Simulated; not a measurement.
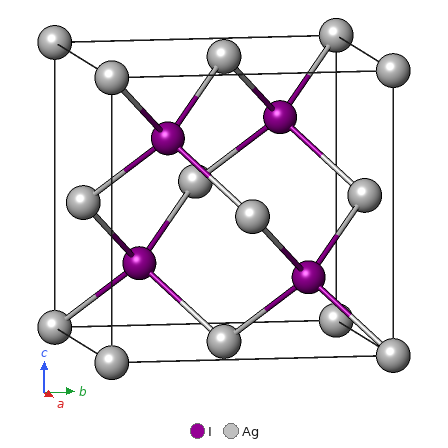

System: AgI, space group F-43m (No. 216). The picture shows the conventional cell.

The given structure:
```cif
data_structure
_symmetry_space_group_name_H-M 'P 1'
_symmetry_Int_Tables_number 1
_cell_length_a 4.5771
_cell_length_b 4.5771
_cell_length_c 4.5771
_cell_angle_alpha 60.000
_cell_angle_beta 60.000
_cell_angle_gamma 60.000
_cell_volume 67.80
loop_
_atom_site_label
_atom_site_type_symbol
_atom_site_fract_x
_atom_site_fract_y
_atom_site_fract_z
_atom_site_occupancy
I1 I 0.75000 0.75000 0.75000 1
Ag1 Ag 0.00000 0.00000 0.00000 1
```

Calculation: all-electron LAPW DFT, no spin polarisation; energies at scaled volumes of the given cell, shape and fractions fixed, counted from the fit's minimum, third-order Birch-Murnaghan fit. Level: PBEsol.

k mesh 7×7×7; occupations Fermi–Dirac; smearing width 0.05 eV; potentials all electron LAPW, scalar relativistic; program settings basis error eV/atom 0.0005.

Predict the energy and pressure against volume. The volume takes the values 31.87, 32.55, 33.22, 33.90, 34.58, 35.26, 35.94 Å³/atom.

A third-order Birch–Murnaghan fit gives V0 = 33.56 Å³/atom, B0 = 34.2 GPa and B′ = 5.4. The energy is 10.14 meV/atom at volume 31.87 Å³/atom and 15.56 meV/atom at 35.94 Å³/atom; the lowest computed point is at volume 33.22 Å³/atom (0.36 meV/atom). The pressure falls from 2.03 GPa at volume 31.87 Å³/atom to −1.95 GPa at 35.94 Å³/atom, and changes sign near 33.57 Å³/atom.

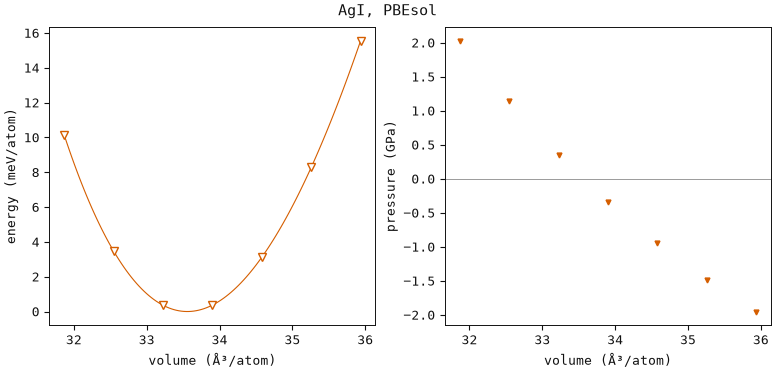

Timing: the PBEsol equation of state behind this (2 atoms in its input) took 3.3 min on one thread of Arm Neoverse N1. The host was shared, so the time is rough. The program was a development build.
